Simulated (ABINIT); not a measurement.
Run report: WB, geometry relaxation (part 4 of 4)

Continued. System: WB (Cmcm, 4 atoms in the cell). Method: Kohn-Sham DFT of a periodic cell, PBE with D3, JTH PAW PBE v2.0, no spin polarisation (ABINIT 10.8.3); cutoff 435.38 eV, 7×7×7 k-mesh, fermi-dirac of 0.05 eV. The structure derives from a Materials Project entry.

Geometry of the input (Å; fractional positions):
```
1.5809  -4.2411  0.0000
1.5809  4.2411  0.0000
0.0000  0.0000  3.0951
W  0.1446  0.8554  0.2500
W  0.8554  0.1446  0.7500
B  0.4390  0.5610  0.2500
B  0.5610  0.4390  0.7500
```

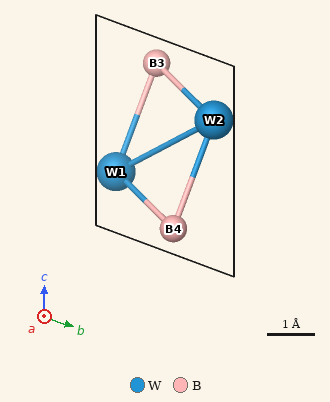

Fig. 1: The geometry at step 3 of the log (ball-and-stick view of the reduced cell, along the a axis; atoms are numbered from 1 in the order of the input).

Trajectory as extended XYZ (Å, eV, eV/Å), 7 frames, from step=0 to step=6:
```
4
Lattice="1.5809 -4.2411 0.0000 1.5809 4.2411 0.0000 0.0000 0.0000 3.0951" Properties=species:S:1:pos:R:3:forces:R:3 step=0 energy=-3915.72084
W     1.5809    3.0145    0.7738    0.0000  -0.2199   0.0000
W     1.5809   -3.0145    2.3213    0.0000   0.2199   0.0000
B     1.5809    0.5176    0.7738    0.0000   0.0016   0.0000
B     1.5809   -0.5176    2.3213    0.0000  -0.0016   0.0000
4
Lattice="1.5791 -4.2311 0.0000 1.5791 4.2311 0.0000 0.0000 0.0000 3.0837" Properties=species:S:1:pos:R:3:forces:R:3 step=1 energy=-3915.72480
W     1.5791    2.9981    0.7709    0.0000   0.0873   0.0000
W     1.5791   -2.9981    2.3128    0.0000  -0.0873   0.0000
B     1.5791    0.5164    0.7709    0.0000  -0.0262   0.0000
B     1.5791   -0.5164    2.3128    0.0000   0.0262   0.0000
4
Lattice="1.5794 -4.2308 0.0000 1.5794 4.2308 0.0000 0.0000 0.0000 3.0827" Properties=species:S:1:pos:R:3:forces:R:3 step=2 energy=-3915.72511
W     1.5794    3.0003    0.7707    0.0000   0.0016   0.0000
W     1.5794   -3.0003    2.3121    0.0000  -0.0016   0.0000
B     1.5794    0.5153    0.7707    0.0000  -0.0027   0.0000
B     1.5794   -0.5153    2.3121    0.0000   0.0027   0.0000
4
Lattice="1.5797 -4.2309 0.0000 1.5797 4.2309 0.0000 0.0000 0.0000 3.0820" Properties=species:S:1:pos:R:3:forces:R:3 step=3 energy=-3915.72517
W     1.5797    3.0006    0.7705    0.0000  -0.0110   0.0000
W     1.5797   -3.0006    2.3115    0.0000   0.0110   0.0000
B     1.5797    0.5150    0.7705    0.0000   0.0025   0.0000
B     1.5797   -0.5150    2.3115    0.0000  -0.0025   0.0000
4
Lattice="1.5813 -4.2316 0.0000 1.5813 4.2316 0.0000 0.0000 0.0000 3.0792" Properties=species:S:1:pos:R:3:forces:R:3 step=4 energy=-3915.72535
W     1.5813    3.0017    0.7698    0.0000  -0.0255   0.0000
W     1.5813   -3.0017    2.3094    0.0000   0.0255   0.0000
B     1.5813    0.5145    0.7698    0.0000   0.0107   0.0000
B     1.5813   -0.5145    2.3094    0.0000  -0.0107   0.0000
4
Lattice="1.5822 -4.2326 0.0000 1.5822 4.2326 0.0000 0.0000 0.0000 3.0778" Properties=species:S:1:pos:R:3:forces:R:3 step=5 energy=-3915.72541
W     1.5822    3.0021    0.7694    0.0000  -0.0114   0.0000
W     1.5822   -3.0021    2.3083    0.0000   0.0114   0.0000
B     1.5822    0.5154    0.7694    0.0000  -0.0026   0.0000
B     1.5822   -0.5154    2.3083    0.0000   0.0026   0.0000
4
Lattice="1.5823 -4.2325 0.0000 1.5823 4.2325 0.0000 0.0000 0.0000 3.0774" Properties=species:S:1:pos:R:3:forces:R:3 step=6 energy=-3915.72542
W     1.5823    3.0017    0.7694    0.0000   0.0005   0.0000
W     1.5823   -3.0017    2.3081    0.0000  -0.0005   0.0000
B     1.5823    0.5150    0.7694    0.0000   0.0015   0.0000
B     1.5823   -0.5150    2.3081    0.0000  -0.0015   0.0000
```

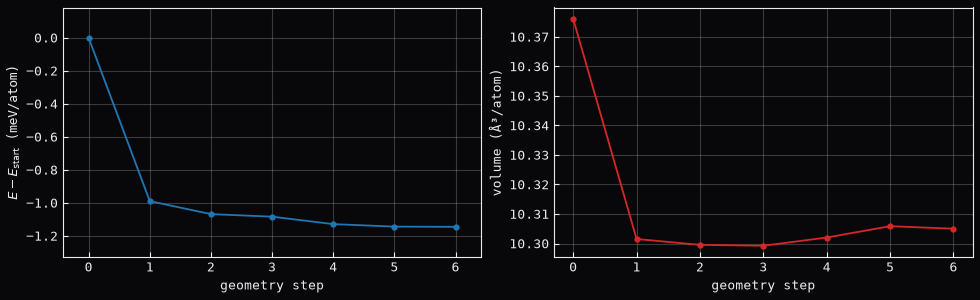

Fig. 2: Progress of the relaxation, step by step (steps are counted from 0).

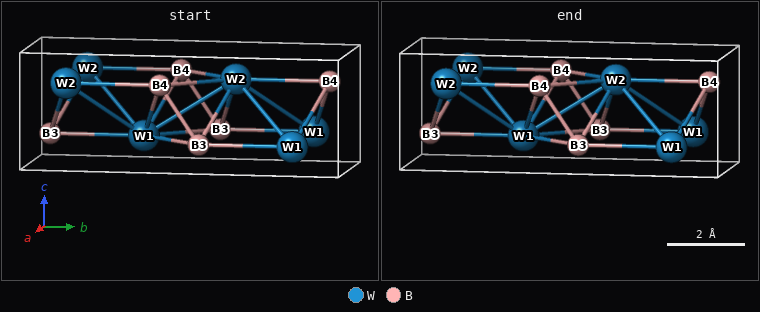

Fig. 3: Before (left) and after (right) the relaxation, at one scale (ball-and-stick view of the cell 2 times as large as that of the calculation, set on its symmetry axes, seen slightly off an axis). The energy falls by 1.1 meV per atom in 6 geometry steps. The largest force component goes from 0.22 to 0.0015 eV/Å. The largest moves relative to the cell, 0.007 Å, are those of W1 and W2. By element the largest moves are W 0.007 Å, B 0.002 Å. The drawn cell changes as follows: a 3.162 → 3.165 Å (+0.1 %), b 8.482 → 8.465 Å (−0.2 %), c 3.095 → 3.077 Å (−0.6 %); the volume changes by −0.7 %. Among the contacts that change: W1–W2 2.844 → 2.830 Å, W1–B3 2.497 → 2.487 Å, B3–B4 1.862 → 1.852 Å. The space group stays Cmcm (No. 63). (Atoms are counted from 1 in the order of the input.)

The PBE+D3 cell relaxation behind this (4 atoms in its input) needed 5.9 min of wall time on one thread of Arm Neoverse V2. Command: `abinit run.abi > log 2>&1`. The host was shared with other jobs.
